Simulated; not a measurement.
System: W₂C (space group P-3m1).

How it was computed, with an electronic-structure code: plane-wave DFT, no spin polarisation; energies at scaled volumes of the given cell, shape and fractions fixed, counted from the fit's minimum, third-order Birch-Murnaghan fit. All runs: no spin polarisation.

k mesh 10×10×6; occupations Fermi–Dirac; smearing width 0.05 eV; potentials built-in PAW.

Settings that differ: PBEsol: density cutoff 1680 eV, wave cutoff 420 eV; LDA: density cutoff 1680 eV, wave cutoff 420 eV; r2SCAN: density cutoff 2000 eV, wave cutoff 500 eV.

Predict the energy against volume, with one curve for each functional. The cases: PBEsol; LDA; r2SCAN.

The fitted equilibrium volumes, smallest first, are LDA 12.158, PBEsol 12.353, r2SCAN 12.501 Å³/atom. The fitted bulk moduli, smallest first, are r2SCAN 352.6, PBEsol 357.8, LDA 371.6 GPa.

PBEsol:
```json
{"volume (Å³/atom)": "11.97", "energy (meV/atom)": "14.35"}
{"volume (Å³/atom)": "12.22", "energy (meV/atom)": "1.62"}
{"volume (Å³/atom)": "12.47", "energy (meV/atom)": "1.33"}
{"volume (Å³/atom)": "12.73", "energy (meV/atom)": "12.14"}
{"volume (Å³/atom)": "12.98", "energy (meV/atom)": "32.95"}
{"volume (Å³/atom)": "13.24", "energy (meV/atom)": "62.69"}
{"volume (Å³/atom)": "13.49", "energy (meV/atom)": "100.45"}
```

LDA:
```json
{"volume (Å³/atom)": "11.97", "energy (meV/atom)": "4"}
{"volume (Å³/atom)": "12.22", "energy (meV/atom)": "0"}
{"volume (Å³/atom)": "12.47", "energy (meV/atom)": "9"}
{"volume (Å³/atom)": "12.73", "energy (meV/atom)": "29"}
{"volume (Å³/atom)": "12.98", "energy (meV/atom)": "58"}
{"volume (Å³/atom)": "13.24", "energy (meV/atom)": "96"}
{"volume (Å³/atom)": "13.49", "energy (meV/atom)": "141"}
```

r2SCAN:
```json
{"volume (Å³/atom)": "11.97", "energy (meV/atom)": "27.23"}
{"volume (Å³/atom)": "12.22", "energy (meV/atom)": "7.22"}
{"volume (Å³/atom)": "12.47", "energy (meV/atom)": "0.06"}
{"volume (Å³/atom)": "12.73", "energy (meV/atom)": "4.45"}
{"volume (Å³/atom)": "12.98", "energy (meV/atom)": "19.22"}
{"volume (Å³/atom)": "13.24", "energy (meV/atom)": "43.31"}
{"volume (Å³/atom)": "13.49", "energy (meV/atom)": "75.76"}
```

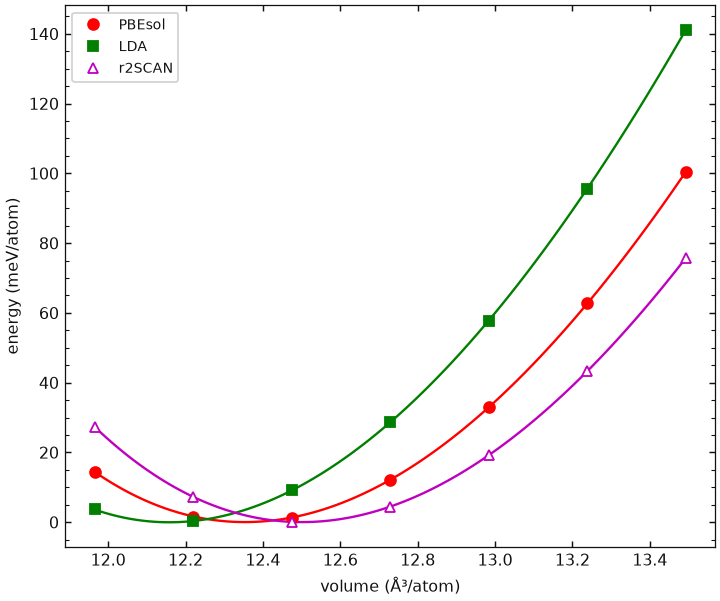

Caveats: the atomic fractions, and in a volume scan the shape, are frozen while scaling, which makes layered, chain and framework solids too stiff.

Wall times with 3 atoms in the input: PBEsol single point (7 runs), 2.1 to 3.9 s each; LDA single point (7 runs), 2 to 3.7 s each; r2SCAN single point (7 runs), 5.5 to 7.6 s each; PBEsol equation of state, 20 s; LDA equation of state, 20 s; r2SCAN equation of state, 44 s. They ran on one thread of Intel Xeon at 2.3 GHz. Each time covers all that its run computed. The hosts were shared with other jobs. The program was a development build.
